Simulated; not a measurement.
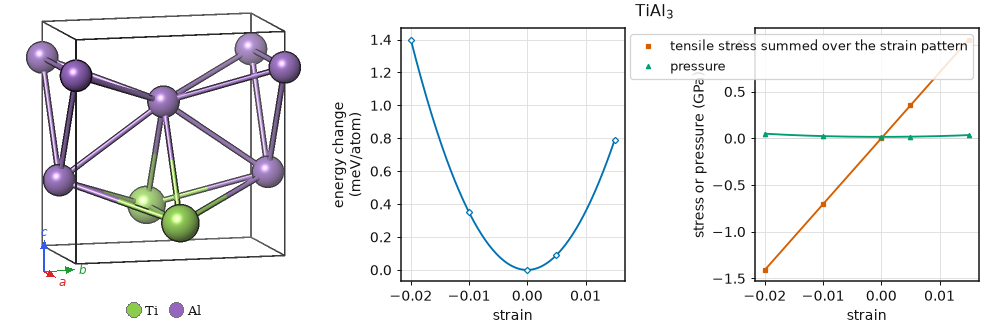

Method: homogeneous strain of a crystal along one Voigt pattern with engineering shear, fractional coordinates fixed, by plane-wave density functional theory with PAW datasets, free energies less that of the undisturbed cell, pressure positive in compression; scalar-relativistic. Level: PBEsol, no spin polarisation.

- wave cutoff: 420 eV
- k mesh: 18×10×10
- occupations: Gaussian
- smearing width: 0.15 eV
- k shift: (0, 0, 0) (mesh steps)
- start: relaxed
- strain pattern: (0, 0, 0, 1, 0, 0) (xx yy zz yz xz xy with engineering shear)

The given structure:
```xyz
4
Lattice="2.7814 0.0000 0.0000 0.0000 4.6711 0.0000 0.0000 0.0000 4.8934" Properties=species:S:1:pos:R:3 pbc="T T T"
Ti    0.0000    2.3355    0.7984
Al    1.3907    2.3355    3.2494
Al    1.3907    0.0000    1.6300
Al    0.0000    0.0000    4.1089
```

Caption: Energy change, tensile stress summed over the strain pattern and pressure against strain for TiAl₃, space group Pmm2 (No. 25). The cell is drawn beside the plot.

The energy change is 1.40 meV/atom at strain −0.020 and 0.79 meV/atom at 0.015; the lowest computed point is at strain 0.000 (0.00 meV/atom). The tensile stress summed over the strain pattern rises from −1.409 GPa at strain −0.020 to 1.058 GPa at 0.015, and changes sign near 0.000. The pressure goes from 0.050 GPa at strain −0.020 to 0.035 GPa at 0.015, not monotonically, with a low of 0.016 GPa at 0.000.

Cost: 5 of the runs behind this (PBEsol single point; inputs of 4 atoms) needed 28 to 43 s of wall time each (median 34 s), on one thread of Intel Xeon Platinum 8488C (Sapphire Rapids). Launch command: `dft run input.yaml --threads 1 --pin off --max-ram 2560MiB --backend cpu --events-out ev --progress --plain --runs-dir out`. The hosts were shared with other jobs. The program was a development build.
